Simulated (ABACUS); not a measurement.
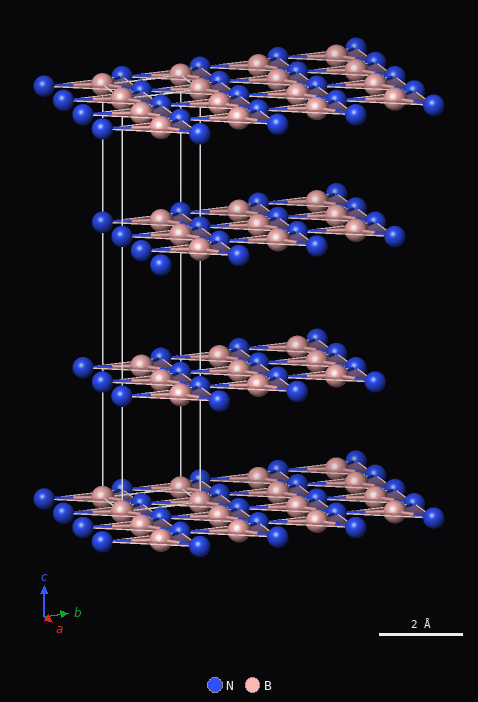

Fig. 1: The structure (polyhedral view of the cell 3 times as large as that of the calculation, set on its symmetry axes, repeated 3 × 3 × 1, seen slightly off an axis; polyhedra are completed across the faces of the cell).

**Electronic-structure run, with input and output: BN (part 1 of 2)**

System: BN (R3m, 2 atoms in the cell).
Method: Kohn-Sham DFT of a periodic cell, M06-L, SG15 ONCV 1.2 PBE, no spin polarisation (ABACUS 3.10.1).

The structure derives from a Materials Project entry.

### Output
```
ABACUS v3.10.1

               Atomic-orbital Based Ab-initio Computation at UStc

 ------------------------------------------------------------------------------------

 READING GENERAL INFORMATION
                           global_out_dir = OUT.BN/
                           global_in_card = INPUT
                               pseudo_dir = ./
                              orbital_dir =
                                    DSIZE = 4
                                    GSIZE = 1

 READING UNITCELL INFORMATION
                                    ntype = 2
                  lattice constant (Bohr) = 1.88973
              lattice constant (Angstrom) = 1

 READING ATOM TYPE 1
                               atom label = N
                      L=0, number of zeta = 1
                      L=1, number of zeta = 1
                      L=2, number of zeta = 1
             number of atom for this type = 1

 READING ATOM TYPE 2
                               atom label = B
                      L=0, number of zeta = 1
                      L=1, number of zeta = 1
                      L=2, number of zeta = 1
             number of atom for this type = 1

                        TOTAL ATOM NUMBER = 2
DIRECT COORDINATES
    atom                   x                   y                   z     mag                  vx                  vy                  vz
taud_N1            0.6672382000        0.6672382000        0.6672382000  0.0000        0.0000000000        0.0000000000        0.0000000000
taud_B1            0.0003288000        0.0003288000        0.0003288000  0.0000        0.0000000000        0.0000000000        0.0000000000

                          Volume (Bohr^3) = 123.422
                             Volume (A^3) = 18.2893

 Lattice vectors: (Cartesian coordinate: in unit of a_0)
             +1.25112           +0.722335            +3.37293
             -1.25112           +0.722335            +3.37293
                   +0            -1.44467            +3.37293
 Reciprocal vectors: (Cartesian coordinate: in unit of 2 pi/a_0)
            +0.399641           +0.230733          +0.0988259
            -0.399641           +0.230733          +0.0988259
                   +0           -0.461466          +0.0988259
 The esolver type has been set to : ksdft_pw

                PAO radial cut off (Bohr) = 10

 Read in pseudopotential file is N_ONCV_PBE-1.2.upf
                     pseudopotential type = NC
          exchange-correlation functional = PBE
                 nonlocal core correction = 0
                        valence electrons = 5
                                     lmax = 1
                           number of zeta = 0
                     number of projectors = 4
                           L of projector = 0
                           L of projector = 0
                           L of projector = 1
                           L of projector = 1
 XC functional updated to : MGGA_X_M06_L+MGGA_C_M06_L
          exchange-correlation functional = MGGA_X_M06_L+MGGA_C_M06_L
                PAO radial cut off (Bohr) = 10

 Read in pseudopotential file is B_ONCV_PBE-1.2.upf
                     pseudopotential type = NC
          exchange-correlation functional = PBE
                 nonlocal core correction = 0
                        valence electrons = 3
                                     lmax = 1
                           number of zeta = 0
                     number of projectors = 4
                           L of projector = 0
                           L of projector = 0
                           L of projector = 1
                           L of projector = 1
 XC functional updated to : MGGA_X_M06_L+MGGA_C_M06_L
          exchange-correlation functional = MGGA_X_M06_L+MGGA_C_M06_L
     initial pseudo atomic orbital number = 0

 SETUP THE ELECTRONS NUMBER
             electron number of element N = 5
       total electron number of element N = 5
             electron number of element B = 3
       total electron number of element B = 3
            AUTOSET number of electrons:  = 8
                           occupied bands = 4
                                   NBANDS = 14
                                   NLOCAL = 18

 SETUP THE PLANE WAVE BASIS
 energy cutoff for charge/potential (unit:Ry) = 388
            fft grid for charge/potential = [ 45, 45, 45 ]
                        fft grid division = [ 1, 1, 1 ]
        big fft grid for charge/potential = [ 45, 45, 45 ]
                                     nbxx = 24300
                                     nrxx = 24300

 SETUP PLANE WAVES FOR CHARGE/POTENTIAL
                    number of plane waves = 15951
                         number of sticks = 947

 PARALLEL PW FOR CHARGE/POTENTIAL
     PROC   COLUMNS(POT)             PW
        1            236           3987
        2            237           3988
        3            237           3988
        4            237           3988
 --------------- sum -------------------
        4            947          15951
                            number of |g| = 1193
                                  max |g| = 35.0923
                                  min |g| = 0.0878991

----------- Double Check Mixing Parameters Begin ------------
mixing_type: broyden
mixing_beta: 0.7
mixing_gg0: 1
mixing_gg0_min: 0.1
mixing_ndim: 8
----------- Double Check Mixing Parameters End ------------

 LATTICE VECTORS: (CARTESIAN COORDINATE: IN UNIT OF A0)
             +1.25112           +0.722335            +3.37293
             -1.25112           +0.722335            +3.37293
                   +0            -1.44467            +3.37293
                       right hand lattice = 1
                                   NORM_A = 3.6693
                                   NORM_B = 3.6693
                                   NORM_C = 3.6693
                           ALPHA (DEGREE) = 39.872
                           BETA  (DEGREE) = 39.872
                           GAMMA (DEGREE) = 39.872

 The lattice vectors have been changed (STRU_SIMPLE.cif)

(for optimal symmetric configuration:)
                             BRAVAIS TYPE = 7
                     BRAVAIS LATTICE NAME = 07. Rhombohedral (Trigonal) cell
                                    ibrav = 7
                                    IBRAV = 7
                                  BRAVAIS = TRIGONAL (RHOMBOEDRIC) CELL
                       LATTICE CONSTANT A = 3.6693
                               COS(ALPHA) = 0.767479
Original cell was already a primitive cell.
                        ROTATION MATRICES = 12
              PURE POINT GROUP OPERATIONS = 6
                   SPACE GROUP OPERATIONS = 6
                                       C2 = 0
                                       C3 = 2
                                       C4 = 0
                                       C6 = 0
                                       S1 = 3
                                       S3 = 0
                                       S4 = 0
                                       S6 = 0
                              POINT GROUP = C_3v
                                       C2 = 0
                                       C3 = 2
                                       C4 = 0
                                       C6 = 0
                                       S1 = 3
                                       S3 = 0
                                       S4 = 0
                                       S6 = 0
               POINT GROUP IN SPACE GROUP = C_3v

 SETUP K-POINTS
                                    nspin = 1
                   Input type of k points = Monkhorst-Pack(Gamma)
                                   nkstot = 512
                       right hand lattice = 1
(for reciprocal lattice: )
                             BRAVAIS TYPE = 7
                     BRAVAIS LATTICE NAME = 07. Rhombohedral (Trigonal) cell
                                    ibrav = 7
                       right hand lattice = 1
(for k-lattice: )
                             BRAVAIS TYPE = 7
                     BRAVAIS LATTICE NAME = 07. Rhombohedral (Trigonal) cell
                                    ibrav = 7
                       right hand lattice = 1
                        ROTATION MATRICES = 12
                               nkstot_ibz = 65
K-POINTS REDUCTION ACCORDING TO SYMMETRY
     IBZ    DIRECT_X    DIRECT_Y    DIRECT_Z  WEIGHT  ibz2bz
       1  0.00000000  0.00000000  0.00000000  0.0020       0
       2  0.12500000  0.00000000  0.00000000  0.0117       1
       3  0.25000000  0.00000000  0.00000000  0.0117       2
       4  0.37500000  0.00000000  0.00000000  0.0117       3
       5  0.50000000  0.00000000  0.00000000  0.0059       4
       6  0.12500000  0.12500000  0.00000000  0.0117       9
       7  0.25000000  0.12500000  0.00000000  0.0234      10
       8  0.37500000  0.12500000  0.00000000  0.0234      11
       9  0.50000000  0.12500000  0.00000000  0.0234      12
      10 -0.12500000  0.37500000  0.00000000  0.0234      13
      11 -0.12500000  0.25000000  0.00000000  0.0234      14
      12 -0.12500000  0.12500000  0.00000000  0.0117      15
      13  0.25000000  0.25000000  0.00000000  0.0117      18
      14  0.37500000  0.25000000  0.00000000  0.0234      19
      15  0.50000000  0.25000000  0.00000000  0.0234      20
      16 -0.25000000  0.37500000  0.00000000  0.0234      21
      17 -0.25000000  0.25000000  0.00000000  0.0117      22
      18  0.37500000  0.37500000  0.00000000  0.0117      27
      19  0.50000000  0.37500000  0.00000000  0.0234      28
      20 -0.37500000  0.37500000  0.00000000  0.0117      29
      21  0.50000000  0.50000000  0.00000000  0.0059      36
      22  0.12500000  0.12500000  0.12500000  0.0039      73
      23  0.12500000  0.12500000  0.25000000  0.0117      74
      24  0.12500000  0.12500000  0.37500000  0.0117      75
      25  0.50000000  0.12500000  0.12500000  0.0117      76
      26 -0.12500000  0.37500000 -0.12500000  0.0117      77
      27 -0.25000000  0.12500000  0.12500000  0.0117      78
      28 -0.12500000  0.12500000  0.12500000  0.0117      79
      29  0.25000000  0.25000000  0.12500000  0.0117      82
      30  0.37500000  0.25000000  0.12500000  0.0234      83
[... 35 further k points ...]

                               nkstot now = 65
[... K-POINTS DIRECT COORDINATES: 65 rows ...]

           k-point number in this process = 65
       minimum distributed K point number = 65
[... stars of the k points ...]

[... K-POINTS CARTESIAN COORDINATES: 65 rows ...]

[... K-POINTS DIRECT COORDINATES: 65 rows ...]

 SETUP PLANE WAVES FOR WAVE FUNCTIONS
     energy cutoff for wavefunc (unit:Ry) = 97
              fft grid for wave functions = [ 45, 45, 45 ]
                    number of plane waves = 2873
                         number of sticks = 307

 PARALLEL PW FOR WAVE FUNCTIONS
     PROC   COLUMNS(POT)             PW
        1             77            719
        2             76            718
        3             77            718
        4             77            718
 --------------- sum -------------------
        4            307           2873

 SETUP NONLOCAL PSEUDOPOTENTIALS IN PLANE WAVE BASIS
 N non-local projectors:
 projector 1 L=0
 projector 2 L=0
 projector 3 L=1
 projector 4 L=1
 B non-local projectors:
 projector 1 L=0
 projector 2 L=0
 projector 3 L=1
 projector 4 L=1
      TOTAL NUMBER OF NONLOCAL PROJECTORS = 16

 Init Non-Local PseudoPotential table :
 Init Non-Local-Pseudopotential done.

                                     npwx = 511

 -------------------------------------------
 SELF-CONSISTENT
 -------------------------------------------
                                 init_chg = atomic

 PW ALGORITHM --------------- ION=   1  ELEC=   1--------------------------------

 Density error is 0.286428241886
                          Error Threshold = 0.01
----------------------------------------------------------
     Energy           Rydberg                 eV
----------------------------------------------------------
 E_KohnSham     -25.6827287235       -349.4314508275
 E_Harris       -23.3733926942       -318.0113222328
 E_Fermi        0.3438519281         4.6783454900
----------------------------------------------------------

 PW ALGORITHM --------------- ION=   1  ELEC=   2--------------------------------

 Density error is 0.0315420404148
                          Error Threshold = 0.00358035302358
----------------------------------------------------------
     Energy           Rydberg                 eV
----------------------------------------------------------
 E_KohnSham     -25.7284877118       -350.0540338032
 E_Harris       -25.8322851670       -351.4662706322
 E_Fermi        0.4319449623         5.8769127092
----------------------------------------------------------

 PW ALGORITHM --------------- ION=   1  ELEC=   3--------------------------------

 Density error is 0.00284330057842
                          Error Threshold = 0.000394275505184
----------------------------------------------------------
     Energy           Rydberg                 eV
```

Command: `OMP_NUM_THREADS=1 mpirun -np 4 abacus > log`.
